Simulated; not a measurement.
Here is a crystal structure:

```xyz
6
Lattice="7.6406 0.0000 0.0000 0.0000 4.2964 0.0000 -0.0943 0.0000 5.9761" Properties=species:S:1:pos:R:3 pbc="T T T"
Te    5.2139    0.0000    3.9513
Te    6.1527    2.1482    2.0248
Te    0.0000    0.0000    0.0000
Te    1.3936    2.1482    3.9513
Te    2.3324    0.0000    2.0248
Te    3.8203    2.1482    0.0000
```

Question: What would you see if this were drawn?

Answer: The element is tellurium. The atoms follow space group C2/m (No. 12); the Bravais lattice is base-centred monoclinic. The cell holds six atoms. Te takes two kinds of site: 4i with three Te in a trigonal pyramidal arrangement at 3.03 to 3.09 Å; 2a with two Te in a linear arrangement at 3.09 Å. The contacts within bonding distance build Te layers parallel to (20-1).

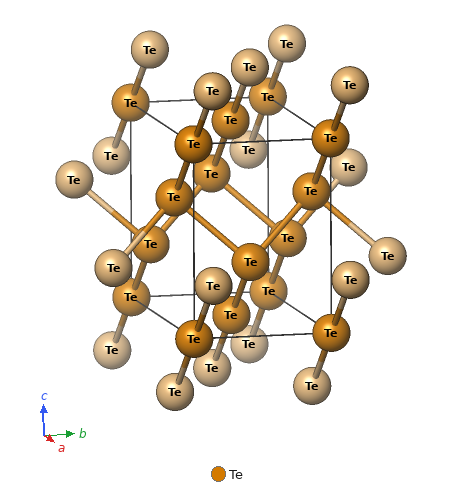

Ball-and-stick representation of a periodic structure, projected slightly off an axis. The parallelepiped is the conventional unit cell. The first bonded neighbours in the surrounding cells are also shown, in fainter colours.

The structure comes from a structure listed in the Materials Project. Earlier steps of the study may have refined or changed the cell and positions. The program was used for an electronic-structure calculation on it.

The PBEsol single point behind this (3 atoms in its input) took 7.9 s of wall time on one thread (processor not recorded). The program was a development build.
